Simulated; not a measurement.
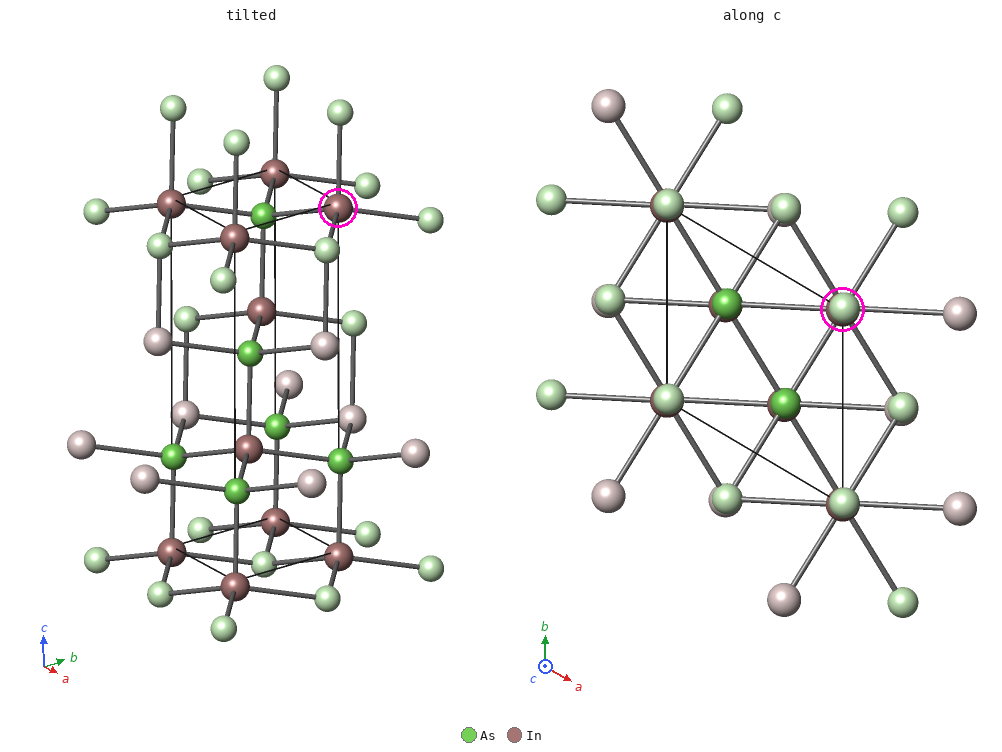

We look at a ball-and-stick model of the crystal slightly off an axis and along the c axis. The edges of the drawn cell (a repeat of the simulation cell) are marked. Periodic images bonded to atoms of the box are shown as well, in fainter colours.

Lattice: a = 4.636 Å, b = 4.430 Å, c = 9.424 Å, α = 89.04°, β = 90.21°, γ = 120.58°.

Bond cut-offs: As–In up to 3.26 Å (cut-off distances).

**What ratio of elements does the structure have?**

InAs. The cell holds 3 In, 3 As, counting shared atoms by their share.

**Look at the ringed atom: what is it and what does it bond to?**

It is an indium atom, bonded to four As in a distorted tetrahedral arrangement at about 2.6 to 2.7 Å.

**What lies around As?**

Each As has four In in a distorted tetrahedral arrangement at about 2.6 to 2.7 Å.

**In how many dimensions do the bonds extend?**

The bonds build a three-dimensional framework.

The structure comes from a structure as deposited in the Crystallography Open Database. The cell was then strained or its atoms displaced on purpose. The atoms were relaxed in a fixed cell with the program, DFT PBE, scalar-relativistic, plane waves, PAW.

The PBE relaxation behind this (2 atoms in its input) needed 4.5 min of wall time on one thread of Arm Neoverse V2, with a peak memory of 0.79 GiB. Launch command: `dft run input.yaml --threads 1 --pin off --max-ram 2560MiB --backend cpu --events-out ev --progress --plain --runs-dir out`. The host was shared, so the time is rough. The program was a development build.
